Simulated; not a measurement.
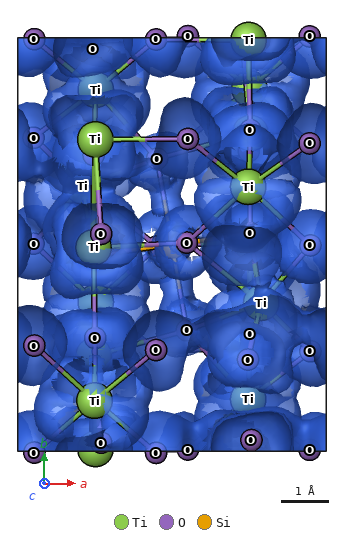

Figure. Interstitial Si in TiO2 (48-site supercell, charge +1 at the neutral defect's positions). Change of density from the neutral defect, for each electron removed, positive where density is lost: blue surfaces at +0.002, none at −0.002 1/Å³, in the supercell (defect at the centre) seen along the c axis (the regions close to the nuclei are left out). Cores are masked to 1.0 Å (Ti), 0.6 Å (O) and 0.8 Å (Si).

Host space group Imma; k mesh 2×2×2, Gaussian smearing of 0.05 eV; spin-polarised; the charge is compensated by a uniform background, with no correction for the cell's size. The Si atom has relaxed 1.1 Å away from where it was put; distances are from its end position. The host cell comes from a database of computed structures, not from a measurement. Periodic copies of the defect are only 6.6 Å apart, so its states may overlap. The defect started at one place with small seeded moments; other sites and spin states weren't tried.

Theory: DFT PBE, scalar-relativistic, plane waves, PAW.

The plotted fields are those of the smooth pseudo-waves, so they aren't physical inside the PAW spheres.

Where does the charge come from or go?

Answer. The map is the change of the whole density, so it holds the host's screening as well as the carrier: under 10 % of it stands above the even share that like atoms far from the site hold, and about 10 % lies on the seven atoms within 1.9 Å of the site, out of 49.
Shares are sums over atomic cells sized by the Bader volumes.
The moment goes from 4.0 to 3.0 μB.
The moment changes by about one μB, so the electron removed is of one spin; this alone doesn't say whether it belongs to the defect or to a host band.
The neutral cell has no gap at its Fermi level: its highest electrons sit in a partly filled band, so moments needn't be whole; PBE's narrow gaps, its spreading of carriers and the small cell can add to this.

Timing: 4 timed runs behind this (inputs of 48 to 49 atoms) took 7.9 s to 7.7 min of wall time each, on 4 threads of Intel Xeon 6975P-C (Granite Rapids). Launch command: `dft run input.yaml --threads 4 --pin off --max-ram 10240MiB --backend cpu --events-out ev --progress --plain --runs-dir out`. The machines were shared with other jobs. The program was a development build.
